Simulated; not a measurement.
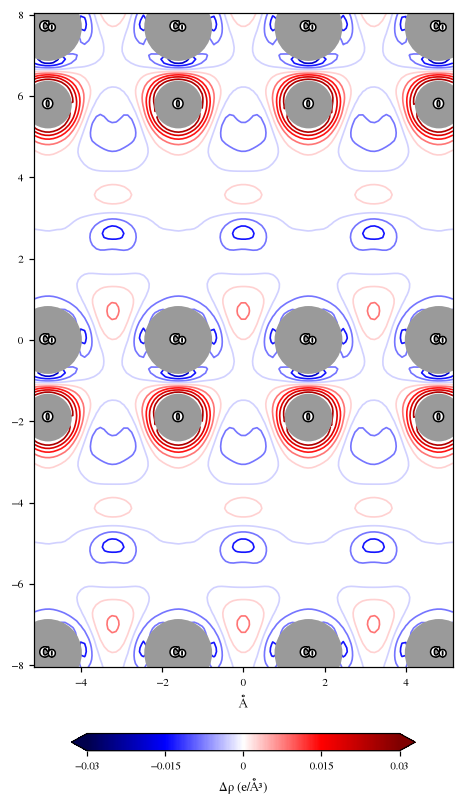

CoO: difference of two self-consistent densities at the same geometry, ρ(r2SCAN+U) − ρ(PBE+U), on the (100) plane of the conventional cell of the magnetic structure. Grey discs cover the cores, where the PAW densities can't be compared. Cores are masked to 0.8 Å (Co) and 0.6 Å (O).

Space group R3m; spin-polarised. Effective Hubbard U: 3.3 eV on Co d. The cell comes from a database of computed structures, not from a measurement.

Both runs: unnamed code, scalar-relativistic, plane waves and PAW, same cutoff, k-points and PAW files (made with PBE).

### How does the change of level move the electrons?

Against PBE+U, and outside the masked cores, the largest gain lies at the edge of the masked core of O, and the largest loss lies at the edge of the masked core of Co.
- Bader charges are Co +1.22 and O −1.22 e with PBE+U and Co +1.31 and O −1.31 e with r2SCAN+U.
- At this volume the pressure is 10 GPa with PBE+U and 9 GPa with r2SCAN+U.
- The gap on the mesh is 0.99 eV with PBE+U and 1.49 eV with r2SCAN+U.
- The integrated |spin density| goes from 5.5 to 5.6 μB in the cell of the calculation, and part of the map comes from this change.

Run times: 10 min (r2SCAN+U) and 8 min (base cell), on 2 threads of Arm Neoverse N1 (shared host).
